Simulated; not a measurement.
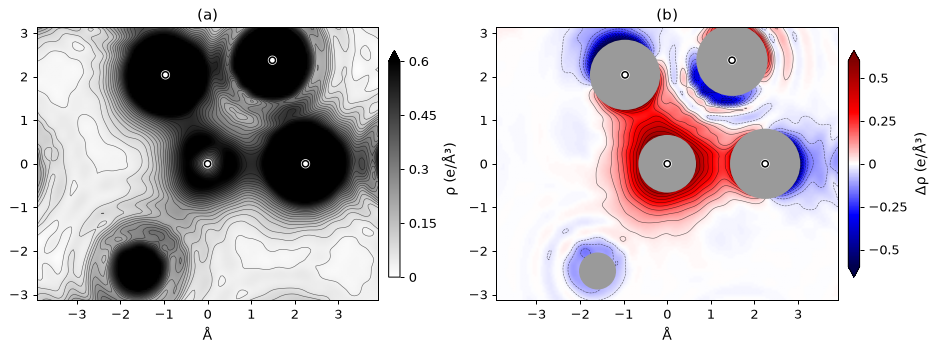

A point defect in GaAs, in a 48-site supercell (relaxed): (a) valence pseudo-density and (b) its difference from the perfect crystal, on a plane through the defect site (centre) and two of its neighbours; periodic copies of the defect may show near the edges. Circles mark nuclei; grey discs cover the cores in (b).

Host space group P6_3mc; k mesh 2×2×2, Gaussian smearing of 0.05 eV; spin-polarised. The host cell comes from a database of computed structures, not from a measurement. The defect started at one place with small seeded moments; other sites and spin states weren't tried.

Method: DFT PBE, scalar-relativistic, plane waves, PAW.

**Which defect is it: interstitial Li, interstitial B or interstitial H?**

Interstitial B: the cell holds an extra atom off the host sites. Counted by group (filled d shells left out), the cell holds 3 valence electrons more than the perfect one, and no moment. The electron count is odd, yet no moment remains: both spins share partly filled bands (by smearing, or filled at some k-points only), which isn't shown to be the ground state.

Run times: 3 timed runs behind this (inputs of 48 to 49 atoms) needed 27 s to 9.9 min of wall time each, on 8 threads of Intel Xeon Platinum 8488C (Sapphire Rapids). Launch command: `dft run input.yaml --threads 8 --pin off --max-ram 16384MiB --backend cpu --events-out ev --progress --plain --runs-dir out`. The machines were shared with other jobs. The program was a development build.
